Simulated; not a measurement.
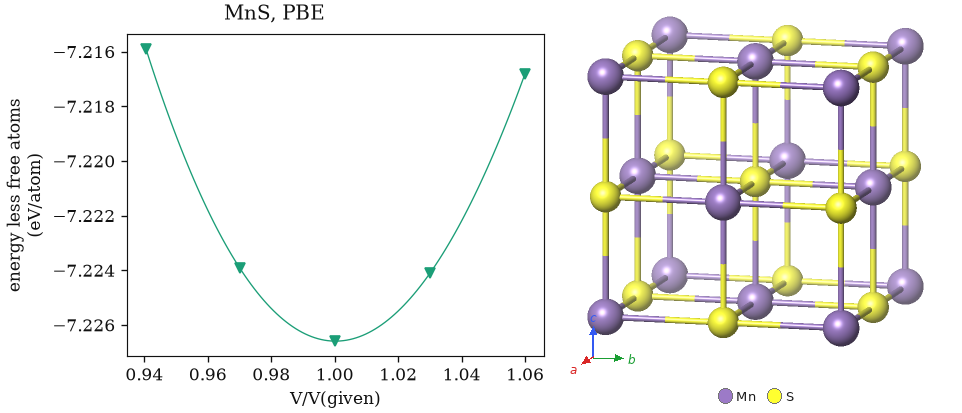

Plotted: energy less free atoms against V/V(given) for MnS, space group Fm-3m (No. 225) (cell built by us, not taken from a database). The conventional cell is drawn beside the plot.

Starting cell:
```yaml
crystal:
  lattice:
    - [0.00000, 2.55096, 2.55096]
    - [2.55096, 0.00000, 2.55096]
    - [2.55096, 2.55096, 0.00000]
  atoms:
    - { symbol: Mn, position: [0.00000, 0.00000, 0.00000] }
    - { symbol: S, position: [0.50000, 0.50000, 0.50000] }
```

How it was computed, with an electronic-structure code: periodic Kohn-Sham DFT of a crystal at fixed atoms, scaled to the stated factor times the given cell, energy less spherical unpolarised free atoms. Level: PBE, collinear spin. The state reached is ferromagnetic.

- method: all-electron LAPW
- relativity: scalar
- k mesh: 16×16×16
- occupations: Fermi–Dirac
- smearing width: 0.08 eV
- basis error target: 0.5 (meV/atom)
- nucleus: Gaussian

V(given) is 16.60 Å³/atom.

This calculation gives: equilibrium volume 16.60 Å³/atom and bulk modulus 55.4 GPa.

Now S is replaced by Se on all its sites, which gives MnSe in the same structure. The second calculation uses k mesh 13×13×13 and smearing width 0.05 eV. How do these quantities change?

The equilibrium volume rises from 16.60 to 19.51 Å³/atom (+18 %) and the bulk modulus falls from 55.4 to 43.7 GPa (−21 %).

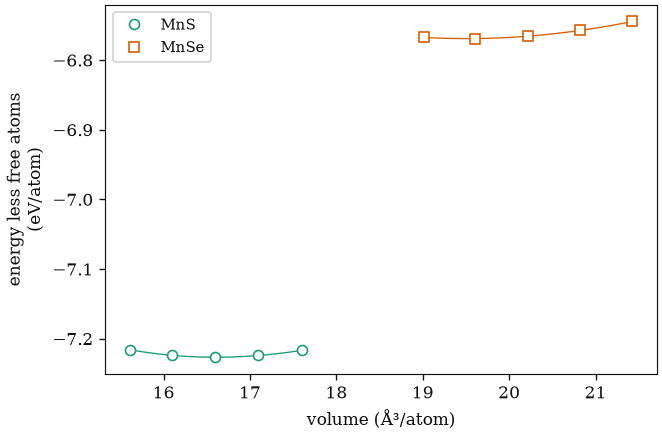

The two results together.

For both, limits of the calculation: the moment on Mn can depend on the start.

V0 and the bulk modulus come from third-order Birch–Murnaghan fits.

Timing: 10 timed runs behind this (inputs of 2 atoms) took 50 to 65 s of wall time each (median 57 s), on one thread (processor not recorded). The program was a development build.
